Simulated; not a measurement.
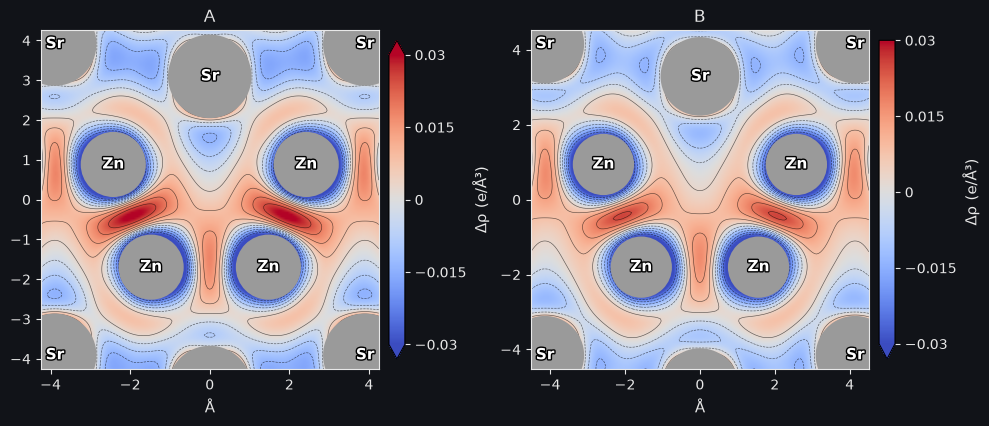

SrZn2: deformation density on the (100) plane of the conventional cell at two volumes, with the same fractional coordinates and one colour scale. Grey discs cover the cores.

Space group Imma.

Computed with DFT PBE, scalar-relativistic, plane waves, PAW.

### How do the two volumes compare, and how does the bonding charge respond?

B is the larger cell: B has 120 % of the volume of A.
- From A to B, Zn–Zn goes from 2.73 to 2.91 Å, and Δρ at its midpoint from +0.04 to +0.03 e/Å³.
- From A to B, Sr–Zn goes from 3.28 to 3.49 Å, and Δρ at its midpoint stays at about zero.
- The pressure is −0.2 GPa in A and −4.5 GPa in B.
- The rearranged charge is 0.14 e an atom in A and 0.15 e in B.

Of two timed runs behind this (inputs of 6 atoms), the shorter took 73 s of wall time and the longer 76 s, on 2 threads of Arm Neoverse N1. The hosts were shared, and the program was a development build.
